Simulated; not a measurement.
**Band-structure calculation of Mo2SeS3 (part 1 of 2)**

Mo2SeS3 (6 atoms in the cell), computed with DFT, r2SCAN, plane waves, PAW, no spin polarisation.

The structure derives from a Materials Project entry. The geometry comes from this level: r2scan-rvv10 (a point of a series of strains). It belongs to a series of runs on one base structure; here: shear_xy strain -0.6%.

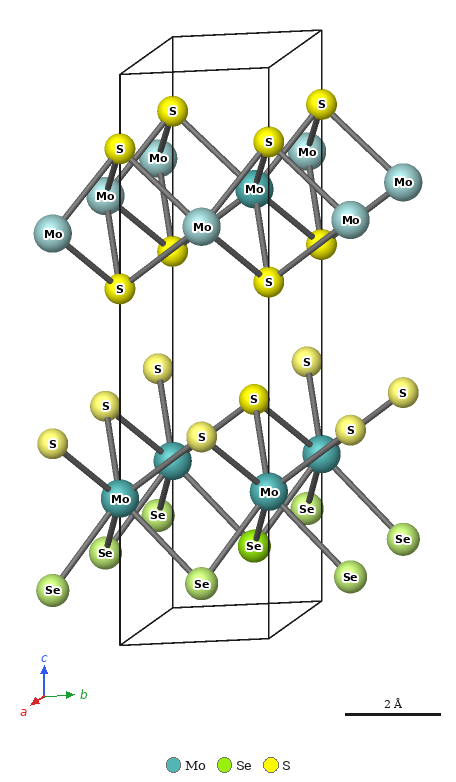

**Figure 1.** The input geometry (ball-and-stick view of the cell of the calculation, seen slightly off an axis; neighbours outside the cell are drawn fainter). Near neighbours in the crystal (not all of them lie inside the picture): Mo has 6 S at 2.41 Å; Mo has 3 S at 2.40 Å and 3 Se at 2.51 to 2.52 Å; Se has 3 Mo at 2.51 to 2.52 Å; S has 3 Mo at 2.40 to 2.41 Å.

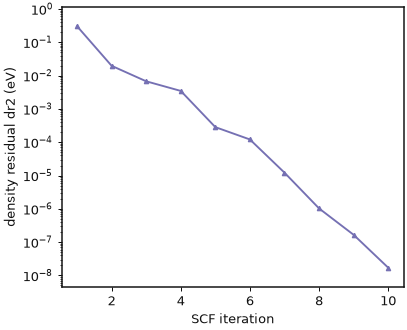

**Figure 2.** Convergence of the self-consistent field: density residual dr2 against the SCF iteration. The residual falls at every step.

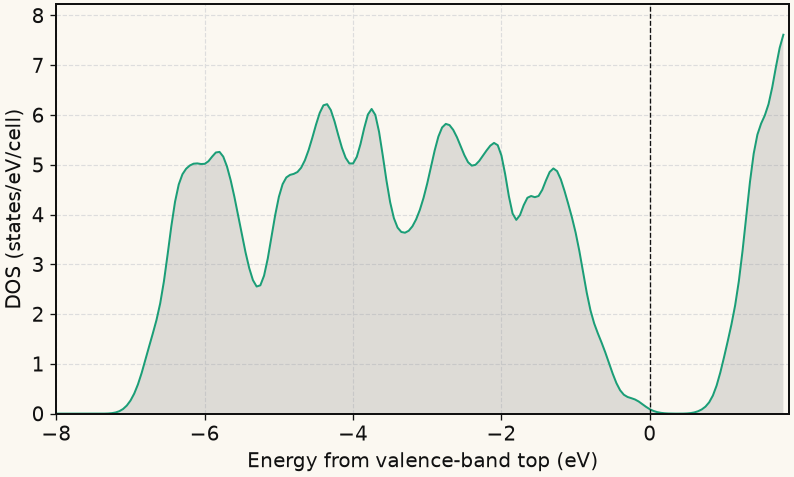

**Figure 3.** Density of states (the curve is built from the levels of the k mesh with Gaussians 0.3 eV wide, which also blur the band edges), with energies from the valence-band top. There is a gap of 0.81 eV on the k-point mesh. The curves stop near 1.8 eV above the Fermi level, where the computed bands end. Small ripples come from the finite k-point mesh.

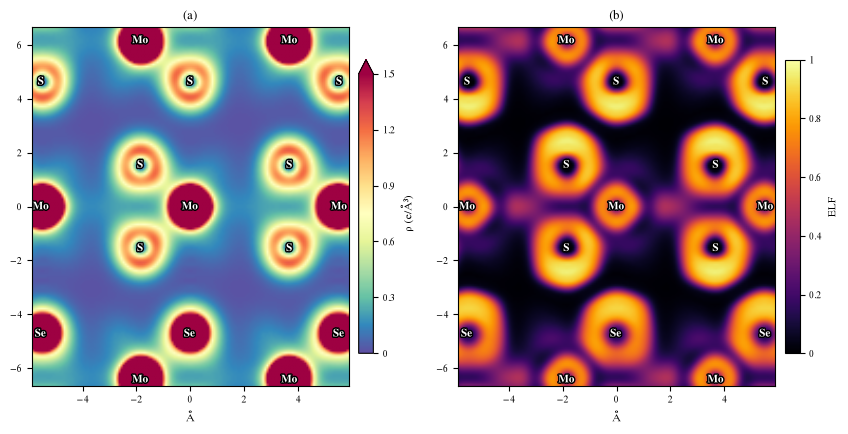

**Figure 4.** (a) valence charge density (pseudo); (b) ELF on the (010) plane of the conventional cell. Mo–S (2.41 Å): the density is about 0.61 e/Å³ at the midpoint; the ELF is about 0.45 at the midpoint. Mo–Se (2.51 Å): ρ is about 0.55 e/Å³ halfway; the ELF is about 0.50 at the midpoint. Away from the nuclei the density in this plane falls to 0.01 e/Å³ at its lowest. The strong features right at Mo lie inside the PAW spheres (semicore, d or f shells) and say nothing about bonding. The fields are those of the smooth PAW valence density.

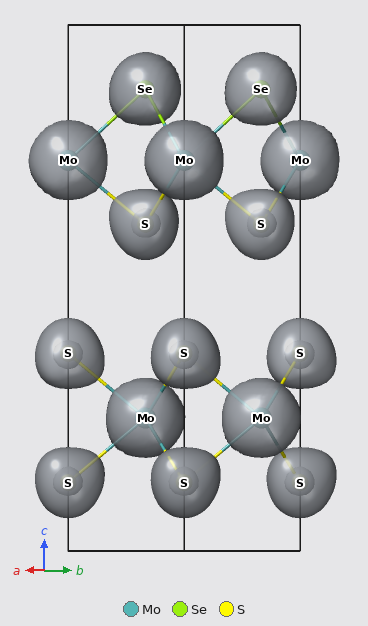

**Figure 5.** Isosurface of the valence pseudo-density at 0.8 e/Å³ (grey), seen along [110]. Sticks mark near contacts. The outline is the cell set on symmetry axes. At this value the density breaks into separate islands; it holds about 60 % of the electrons treated as valence (semicore included). It is pinched off along the Mo–S (2.40 Å) and Mo–Se (2.51 Å) contacts. On the grid the lowest density along these lines, outside the cores, is 0.62 e/Å³ (Mo–S, 2.40 Å) and 0.55 e/Å³ (Mo–Se, 2.51 Å).

The input that produced these results follows, with the program's output.

### Input
```yaml
crystal:
  lattice:
    - [3.2048248834, -0.0092939922, 0.0]
    - [-1.610461275, 2.7801067598, 0.0]
    - [0.0, 0.0, 12.5960886311]
  atoms:
    - { symbol: Mo, position: [0.3334340074, 0.6666843819, 0.7472419592] }
    - { symbol: Mo, position: [-3.86369e-05, -1.84278e-05, 0.2573281013] }
    - { symbol: Se, position: [0.3326735138, 0.6666409172, 0.1220697195] }
    - { symbol: S, position: [0.0006289899, 2.62528e-05, 0.8699059598] }
    - { symbol: S, position: [0.0006252634, 2.61752e-05, 0.6244570298] }
    - { symbol: S, position: [0.3326768623, 0.6666407006, 0.3789972205] }
kpoints:
  mp_grid: { grid: [12, 12, 2] }
  band_path:
    path:
      - [0.0, 0.0, 0.0]
      - [0.5, 0.0, 0.0]
      - [0.3333333333, 0.3333333333, 0.0]
      - [0.0, 0.0, 0.5]
      - [0.5, 0.0, 0.5]
      - [0.3333333333, 0.3333333333, 0.5]
      - [0.333333, 0.335938, 0.0]
    npoints: 1
hamiltonian:
  xc: r2scan
scf:
  occupations: { method: fixed }
  n_extra_bands: 5
output:
  forces: true
  stress: true
  eigenvalues: true
  write_density: true
  write_potential: true
  elf: true
  volumetric_format: npy
```

Launch command:
```bash
dft run input.yaml --threads 4 --pin off --max-ram 4608MiB --backend cpu --events-out ev --progress --plain --runs-dir out
```

### Log
```
scf.n_extra_bands = 5 over 31 filled bands (N_el = 62.0): the run solves 36 bands
Engine: dft, aarch64-unknown-linux-gnu
Pseudopotentials: kind: paw
Pseudopotential: Mo, paw, valence charge 14, recommended cutoff 500 eV (meta_gga), Mo.paw
Pseudopotential: Se, paw, valence charge 16, recommended cutoff 500 eV (meta_gga), Se.paw
Pseudopotential: S, paw, valence charge 6, recommended cutoff 500 eV (meta_gga), S.paw
Functional definition: r2SCAN
  parameter k0 = 0.174
  parameter k1 = 0.065
  parameter a1 = 4.9479
  exchange = r2scan_x(k0 = k0, k1 = k1, a1 = a1)
  correlation = r2scan_c
Crystal: 6 atoms, lattice volume = 112.040 Å³
Basis set: ecut = 500 eV, 2835 PW (Γ), exchange–correlation on 96×96×384 points (64 copies of the dense FFT grid, shifted against one another)
Bands: 36, of which v1, the nominal top of the filled ones, is band 31 counted from 1 (30 counted from 0)
Symmetry: 1 space group operations
Space group: P1 (ITA 1), of the structure as read, at distance tolerance 4.8e-5 Å
k-points: 148 of 288 (time reversal used)
Non-local potential: Mo, projectors of the file, l = 0: 3, l = 1: 2, l = 2: 2, l = 3: 1
Non-local potential: Se, projectors of the file, l = 0: 2, l = 1: 2, l = 2: 3, l = 3: 1
Non-local potential: S, projectors of the file, l = 0: 2, l = 1: 2, l = 2: 2
PAW form: soft (Blöchl's): semilocal exchange-correlation on the pseudo side does not see the compensation charge
PAW frozen core: Mo, regenerated for the run's functional (the file was generated under x = pbe(κ = 0.804, μ = 0.2195149727645171), c = pbe(β = 0.06672455060314922))
PAW frozen core: Se, regenerated for the run's functional (the file was generated under x = pbe(κ = 0.804, μ = 0.2195149727645171), c = pbe(β = 0.06672455060314922))
PAW frozen core: S, regenerated for the run's functional (the file was generated under x = pbe(κ = 0.804, μ = 0.2195149727645171), c = pbe(β = 0.06672455060314922))
PAW one-centre angular grid: Mo, 590 points (default); XC on 160 Gauss nodes
PAW one-centre angular grid: Se, 590 points (default); XC on 160 Gauss nodes
PAW one-centre angular grid: S, 302 points (default); XC on 160 Gauss nodes
Initial density: superposition of atomic densities (neutral atoms: chi_scale 0, normalization atom), corrected by the library's trained network
Initial wavefunctions: pseudopotential atomic-orbital guess
Functional: x = r2scan, c = r2scan; τ floored in thin density (d = 2e-4 eV/Å³)
SCF iter   1: F=—  HF=-18136.160225 eV  |F-HF|=—  |Δ(HF+E_count)|=         —  Δρ=1.14e-2  dr2=3.04e-1  dr2_τ=9.27e-2  ethr=1.77e-3  ⟨swp⟩=5.0  Hψ=18173  notcnv=0  defer=359
preconditioner: auto → Resta (q_TF=auto, 2.472 Å⁻¹)  ε∞=7.9  [insulator: Δε(μ)=0.932 eV  Ē_g=8.011 eV  n_scr=30 (ndim 8)  ℏωp=21.0 eV  f_vac=0.029  ε∞_Penn≈7.9]
SCF iter   2: F=—  HF=-18136.217186 eV  |F-HF|=—  |Δ(HF+E_count)|=   5.70e-2  Δρ=5.12e-3  dr2=1.97e-2  dr2_τ=9.16e-3  ethr=4.90e-4  ⟨swp⟩=2.5  Hψ=9148  notcnv=0  defer=420
SCF iter   3: F=—  HF=-18136.220704 eV  |F-HF|=—  |Δ(HF+E_count)|=   3.52e-3  Δρ=3.07e-3  dr2=6.75e-3  dr2_τ=4.01e-4  ethr=3.18e-5  ⟨swp⟩=2.5  Hψ=7778  notcnv=0  defer=444
SCF iter   4: F=—  HF=-18136.223382 eV  |F-HF|=—  |Δ(HF+E_count)|=   2.68e-3  Δρ=1.39e-3  dr2=3.47e-3  dr2_τ=1.48e-4  ethr=1.09e-5  ⟨swp⟩=2.7  Hψ=7826  notcnv=0  defer=444
SCF iter   5: F=—  HF=-18136.223542 eV  |F-HF|=—  |Δ(HF+E_count)|=   1.61e-4  Δρ=3.02e-4  dr2=2.84e-4  dr2_τ=1.18e-5  ethr=5.59e-6  ⟨swp⟩=2.5  Hψ=7165  notcnv=0  defer=444
SCF iter   6: F=—  HF=-18136.223506 eV  |F-HF|=—  |Δ(HF+E_count)|=   3.65e-5  Δρ=1.51e-4  dr2=1.21e-4  dr2_τ=6.88e-6  ethr=4.58e-7  ⟨swp⟩=2.0  Hψ=7251  notcnv=0  defer=383
SCF iter   7: F=—  HF=-18136.223490 eV  |F-HF|=—  |Δ(HF+E_count)|=   1.60e-5  Δρ=5.59e-5  dr2=1.22e-5  dr2_τ=4.84e-7  ethr=1.95e-7  ⟨swp⟩=2.0  Hψ=6754  notcnv=0  defer=316
SCF iter   8: F=—  HF=-18136.223489 eV  |F-HF|=—  |Δ(HF+E_count)|=   1.37e-6  Δρ=2.03e-5  dr2=1.03e-6  dr2_τ=3.77e-8  ethr=1.97e-8  ⟨swp⟩=2.5  Hψ=8873  notcnv=0  defer=298
SCF iter   9: F=—  HF=-18136.223489 eV  |F-HF|=—  |Δ(HF+E_count)|=   4.29e-8  Δρ=8.44e-6  dr2=1.66e-7  dr2_τ=1.19e-8  ethr=1.65e-9  ⟨swp⟩=2.0  Hψ=9472  notcnv=0  defer=299
SCF iter  10: F=-18136.223489 eV  HF=-18136.223489 eV  |F-HF|=1.17e-9  |Δ(HF+E_count)|=   1.90e-8  Δρ=3.01e-6  dr2=1.71e-8  dr2_τ=9.80e-10  ethr=1.61e-10  ⟨swp⟩=15.2  Hψ=41271  notcnv=0
SCF 1 converged in 10 iterations: F = -18136.223489 eV  dr2 = 1.71e-8
  greatest PAW one-centre occupation: 1.000 electrons in one spin orbital (limit 2), on the Se atom at site 2 (counted from 0), in its partial waves of l = 2
NSCF: frozen V_eff on 7 k-points
SCF converged after 10 iterations
Free energy (F): -18136.223489 eV
Harris-Foulkes:  -18136.223489 eV  (|F-HF|=1.17e-9)
Internal energy: -18136.223489 eV  (E = F + TS)
E sigma→0 (E₀):  -18136.223489 eV
Fermi energy:    11.029632 eV
--- Per-component energies (eV) ---
  E_band       = -712.837829
  E_kinetic    = 1321.799332
  E_local      = -7246.893156  (includes V_loc(G=0)·N_el)
  E_nonlocal   = -226.161952
  E_hartree    = 3193.195981
  E_xc         = -732.074553
  E_vxc        = -903.565447  (∫ρ·V_xc dr)
  E_paw        = -10187.403485  (= ΣΔE_a)
  E_vpaw       = -96.627847  (= ΣTr[D̂ρ^β])
  E_aug_tail   = -0.000189  (compensation charges beyond the density's cutoff)
  E_vtau       = 52.223546  (kinetic-family band-sum trace: ∫τ·v_τ [+ j·A + Jᵃ·Aᵃ] dr)
  E_ewald      = -4256.148989
  E_core_change = -2.536478  (= ΣΔE_core)
  E_smearing   = -0.000000  (= −TS)
  E_closure    = 0.000000  (closes the sum)
  Σ components = -18136.223489   (vs F -18136.223489, Δ=0.00e0)
--- Forces (eV/Å), atoms counted from 1 ---
  atom   1  Mo     0.00090473     0.00001173    -0.00080249
  atom   2  Mo    -0.00159426     0.00001106     0.00921022
  atom   3  Se     0.00117605     0.00000036     0.04352411
  atom   4  S     -0.00017669    -0.00001758    -0.05444646
  atom   5  S     -0.00024593    -0.00001650     0.05518644
  atom   6  S     -0.00006396     0.00001160    -0.05268722
  max |Σ_I F_I| component: 1.54e-5 eV/Å
--- Stress (GPa, compression-positive) ---
        1.224274       0.472285      -0.003261
        0.472285       1.229123       0.000052
       -0.003261       0.000052       1.078071
  P = ⅓ Tr σ = 1.1772 GPa (11.772 kbar)
--- Band table (eV; the first three rows and the last of 148) ---
  k-point 0: bands = ["-52.6546", "-52.2302", "-37.7130", "-37.7128", "-37.6715", "-37.6712", "-37.6553", "-26.0361", "-25.8581", "-25.8492", "-25.6602", "-25.4280", "-25.4185", "-4.6450", "-4.3933", "-3.3394", "-2.9557", "3.9939", "5.0394", "7.3082", "7.3705", "7.4413", "7.9033", "7.9647", "8.4653", "8.5023", "9.2668", "9.3122", "9.5775", "10.0160", "11.0296", "13.0507", "13.0842", "13.3038", "13.3562", "13.5682"]
  k-point 1: bands = ["-52.6546", "-52.2302", "-37.7130", "-37.7128", "-37.6715", "-37.6712", "-37.6553", "-26.0361", "-25.8581", "-25.8492", "-25.6602", "-25.4280", "-25.4185", "-4.5866", "-4.4794", "-3.1691", "-3.1023", "4.2921", "4.5854", "7.3082", "7.3705", "7.9031", "7.9644", "8.2179", "8.4653", "8.5011", "8.5221", "9.2664", "9.3118", "10.5984", "10.8830", "13.0491", "13.0827", "13.3078", "13.3596", "13.5727"]
  k-point 2: bands = ["-52.6521", "-52.2277", "-37.7129", "-37.7125", "-37.6716", "-37.6713", "-37.6551", "-26.0309", "-25.8800", "-25.8587", "-25.6548", "-25.4496", "-25.4281", "-4.5390", "-4.2870", "-3.2877", "-2.9150", "4.1150", "5.1600", "7.1134", "7.2092", "7.4487", "7.7113", "8.0175", "8.3075", "8.3309", "9.0823", "9.1491", "9.7350", "10.0631", "10.8408", "12.9759", "13.1362", "13.2079", "13.2563", "13.4514"]
  k-point 147: bands = ["-52.6175", "-52.1932", "-37.7130", "-37.7062", "-37.6735", "-37.6723", "-37.6519", "-26.2257", "-25.9598", "-25.9335", "-25.7945", "-25.5800", "-25.5024", "-2.7145", "-2.4911", "-2.3990", "-2.2247", "4.2055", "4.4000", "5.1981", "5.3133", "6.0213", "6.3957", "6.8338", "7.3931", "8.2317", "8.3792", "9.0319", "9.5305", "9.7745", "9.8030", "12.4790", "12.8642", "13.0116", "13.2919", "14.3316"]
```

Run time: the r2SCAN single point behind this (6 atoms in its input) needed 47 s of wall time on 4 threads of Arm Neoverse V1, with a peak memory of 0.96 GiB. The host was shared, and the program was a development build.
